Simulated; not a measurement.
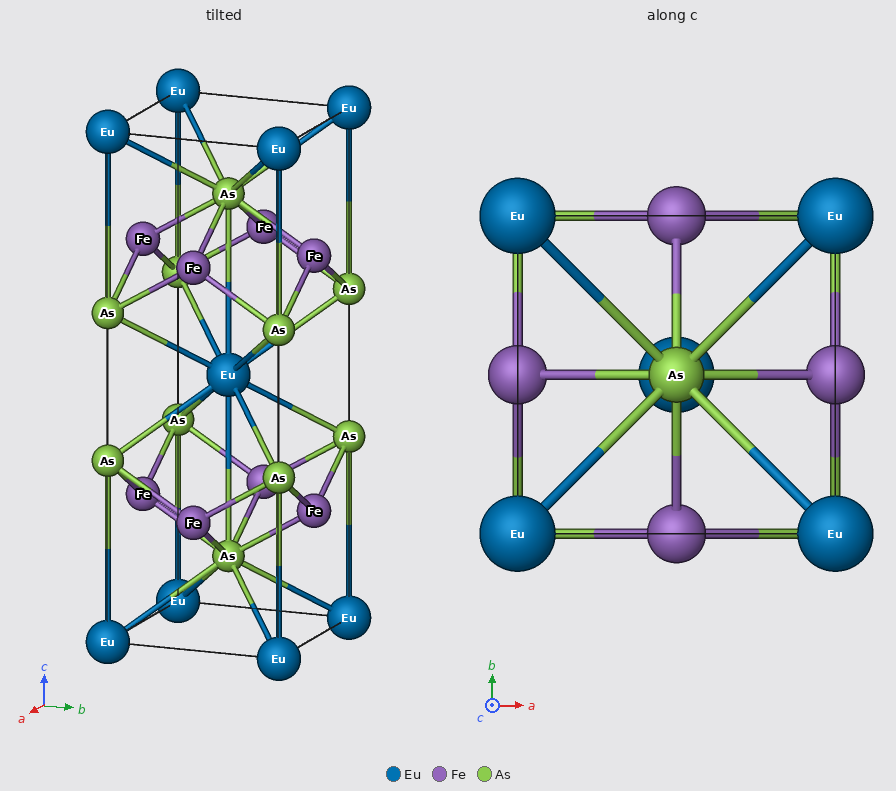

The crystal in a ball-and-stick representation, seen slightly off an axis and along the c axis. The parallelepiped is the conventional unit cell.

EuFe2As2, ThCr₂Si₂ type, space group I4/mmm (No. 139), a = 3.966 Å, b = 3.966 Å, c = 11.275 Å, α = 90.00°, β = 90.00°, γ = 90.00°. The cell started as a structure as deposited in the Crystallography Open Database. Earlier steps of the study, as a rule a relaxation of our own, may have changed the cell and positions, so they can lie some per cent off the listed ones. The program was used for an electronic-structure calculation on it.

This one geometry was computed with an electronic-structure code (DFT, plane waves, PAW) at three levels of theory: PBE+U (U_eff = 3.00 eV on Eu f), PBE+U (U_eff = 7.00 eV on Eu f) and PBE+U with spin-orbit coupling (U_eff = 6.00 eV on Eu f).

How does the band gap change with the level of theory?

Answer. All levels give a metal.

Collect the results in a table.

Answer.
| level | cutoff (eV) | k-mesh of the run's cell | gap (eV) | pressure (GPa) | absolute moment (μB/atom) |
| --- | --- | --- | --- | --- | --- |
| PBE+U (U_eff = 3.00 eV on Eu f) | 420 | 6×6×6 | metal | -0.7 | 1.47 |
| PBE+U (U_eff = 7.00 eV on Eu f) | 420 | 6×6×6 | metal | 0.1 | 1.48 |
| PBE+U with spin-orbit coupling (U_eff = 6.00 eV on Eu f) | 420 | 6×6×6 | metal | -0.1 | 1.47 |

Gaps are taken on the k-mesh or band path of each run.

Wall-clock times with 5 atoms in the input: PBE+U single point (2 runs), 7 to 8.6 s each; PBE+U single point with spin-orbit coupling, 63 s. They ran on 4 threads of Arm Neoverse V2. Launch command: `dft run input.yaml --threads 4 --pin off --max-ram 7168MiB --backend cpu --events-out ev --progress --plain --runs-dir out`. The times give a sense of scale, and aren't a controlled comparison. The hosts were shared, and the program was a development build.
